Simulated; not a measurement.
Here is a crystal structure:

```
N Hf
1.0
     4.54059    0.00000    0.00000
     0.00000    4.49541    0.00000
     0.00000    0.00000    4.51800
N Hf
4 4
Direct
  0.50000 0.00000 0.00000
  0.00000 0.50000 0.00000
  0.00000 0.00000 0.50000
  0.50000 0.50000 0.50000
  0.00000 0.00000 0.00000
  0.50000 0.50000 0.00000
  0.50000 0.00000 0.50000
  0.00000 0.50000 0.50000
```

**Give a crystallographic description of this input.**

The solid is HfN. Strictly the space group is Fmmm (No. 69, within 0.01 Å). It is a distorted form of a face-centred cubic structure, space group Fm-3m (No. 225) within 0.25 Å: rock salt (NaCl type). It has 8 atoms to the cell (4 Hf, 4 N).

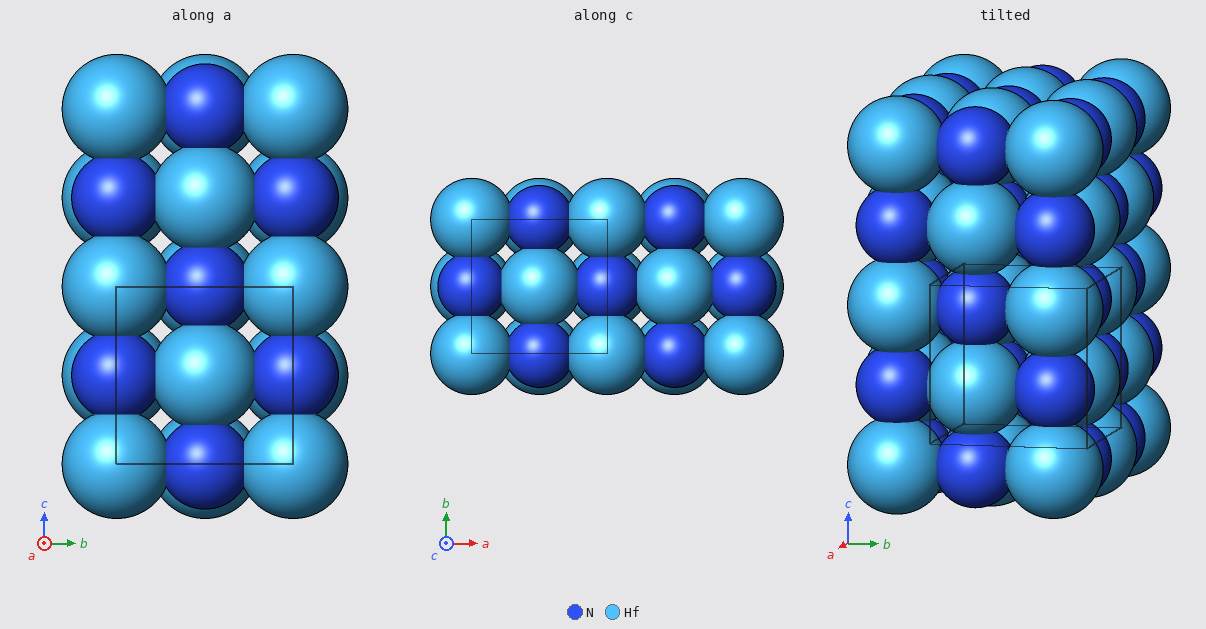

Structure drawing (space-filling), viewed along the a axis, along the c axis and slightly off an axis. A block of 2×1×2 cells is shown, with one drawn cell (a repeat of the simulation cell) in solid outline.

The structure comes from a structure as deposited in the Crystallography Open Database. The cell was then strained or its atoms displaced on purpose. It went into a calculation with the program.

Cost: the r2SCAN single point behind this (2 atoms in its input) took 44 s (wall time) on one thread of AMD EPYC 7R43 (Zen 3), with a peak memory of 0.76 GiB. The command was `dft run input.yaml --threads 1 --pin off --max-ram 2560MiB --backend cpu --events-out ev --progress --plain --runs-dir out`. The host was shared, and the program was a development build.
